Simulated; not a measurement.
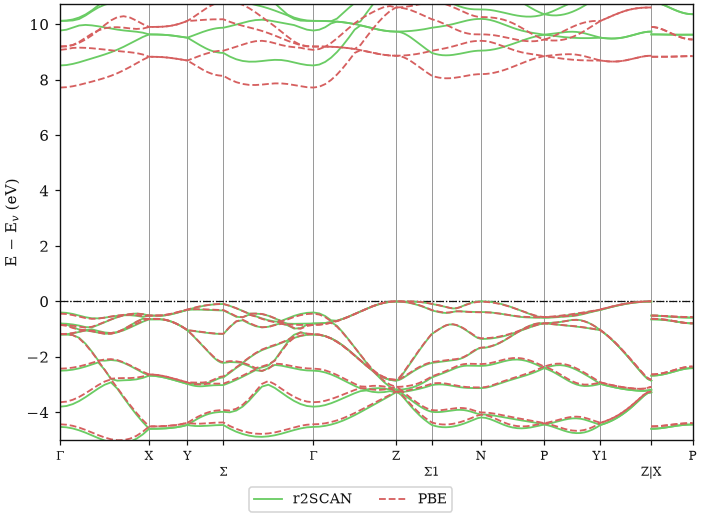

Band structures of CO₂, space group I-42d, 6 atoms in the primitive cell (a = 3.949 Å, c = 6.028 Å (tetragonal axes)), by two methods on the same cell. Each is counted from its own valence-band top.

Question: What changes from one method to the other?

Answer: r2SCAN gives a gap of 8.51 eV along the path and PBE gives a gap of 7.71 eV along the path. Over the top 3 filled bands the two differ by 0.01 eV on average.

Settings. r2SCAN: built-in PAW, no spin polarisation, no spin-orbit coupling, 9×9×9 k mesh, 500 eV cutoff, Fermi-Dirac smearing of 0.05 eV. PBE: built-in PAW, no spin polarisation, no spin-orbit coupling, 9×9×9 k mesh, 420 eV cutoff, Fermi-Dirac smearing of 0.05 eV.

In reduced coordinates of the cell that was run, X is (0.5, −0.5, 0), Y is (0.5, −0.5, 0.215), Σ is (0.357, −0.357, 0.357), Z is (0.5, 0.5, −0.5), Σ1 is (0.643, 0.357, −0.357), N is (0.5, 0, 0), P is (0.75, −0.25, −0.25) and Y1 is (0.785, 0.215, −0.5). The cell is at −0 GPa in PBE and −8 GPa in r2SCAN. LDA, GGA and most meta-GGA functionals understate gaps. The cell comes from a database of computed structures, and whether it is the stable form of this composition wasn't checked. r2SCAN: the PAW data sets were made with another functional.

Wall times with 6 atoms in the input: r2SCAN band structure, 8.7 s on 2 threads of Intel Xeon 6975P-C (Granite Rapids); PBE band structure, 12 s on 2 threads of Intel Xeon at 2.7 GHz. The times give a sense of scale, and aren't a controlled comparison. The hosts were shared, so the times are rough. The program was a development build.
